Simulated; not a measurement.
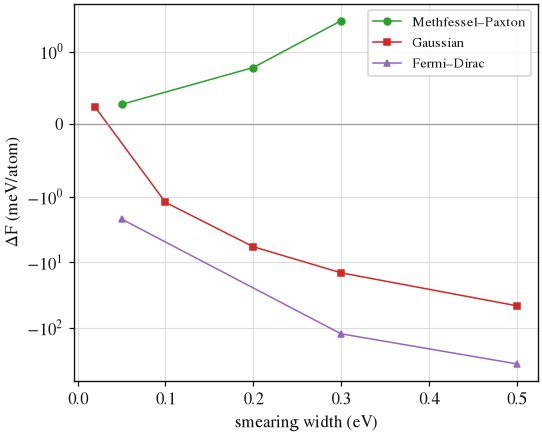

Free energy against smearing width for several smearing schemes.
The run: Ni3Sn (Pmmn, 8 atoms in the cell), by DFT PBE, scalar-relativistic, plane waves, PAW; cutoff 420 eV, 8×8×8 k-mesh, no spin polarisation.
ΔF is counted from the tetrahedron result.

Which schemes tolerate a large width?

Answer. Methfessel–Paxton smearing: 3 meV/atom at 0.3 eV. Gaussian smearing: −46 meV/atom at 0.5 eV. Fermi–Dirac smearing: −360 meV/atom at 0.5 eV. Fermi–Dirac and Gaussian smearing lower the free energy by a term of second order in the width, Fermi–Dirac the more as its tails are broader at the same width; Methfessel–Paxton and cold smearing are built to cancel that term.

Time and hardware: 12 timed runs behind this (PBE single point) took 43 to 60 s of wall time each (median 50 s), on 2 threads of Intel Xeon at 2.5 GHz (Skylake/Cascade Lake) or Intel Xeon at 2.7 GHz. Shared hosts; development build.
